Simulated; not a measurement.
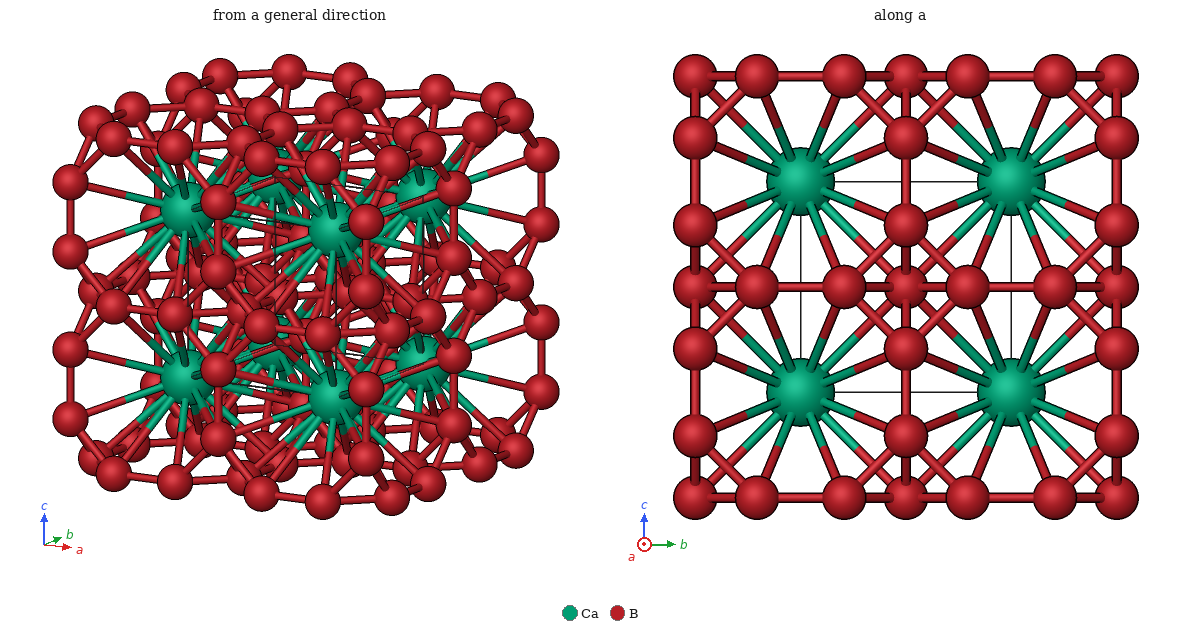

This ball-and-stick model is shown from a general direction and along the a axis. The parallelepiped is the conventional unit cell. A few atoms beyond the faces are included.

Lattice: a = 4.145 Å, b = 4.145 Å, c = 4.145 Å, α = 90.00°, β = 90.00°, γ = 90.00°.

Bonding distances used: B–B up to 1.95 Å, B–Ca up to 3.38 Å (cut-off distances).

The composition is CaB6.

> State the space group and its number.

Pm-3m (No. 221), with Ca on 1a and B on 6f.

> Which textbook structure type do you recognise?

CaB₆ type.

> What surrounds each B atom?

Each B has five B and four Ca (about 1.7 Å to B, 3.1 Å to Ca).

> What is the coordination of Ca?

Each Ca has 24 B at about 3.1 Å.

> How do the bonded atoms link up through the crystal?

The bonds build a three-dimensional framework.

Its origin is a structure as deposited in the Crystallography Open Database. Earlier steps of the study may have refined or changed the cell and positions. A calculation with the program used it as input.

At this level of theory the cell isn't at rest (force components up to 1.4 eV/Å), so its distances can differ from those at equilibrium, the more so the softer the solid.

Cost: the run behind this (7 atoms in its input) took 0.82 s of wall time on 2 threads of Arm Neoverse V2, with a peak memory of 0.32 GiB. Launch command: `dft run input.yaml --threads 2 --pin off --max-ram 5120MiB --backend cpu --events-out ev --progress --plain --runs-dir out`. The host was shared, and the program was a development build.
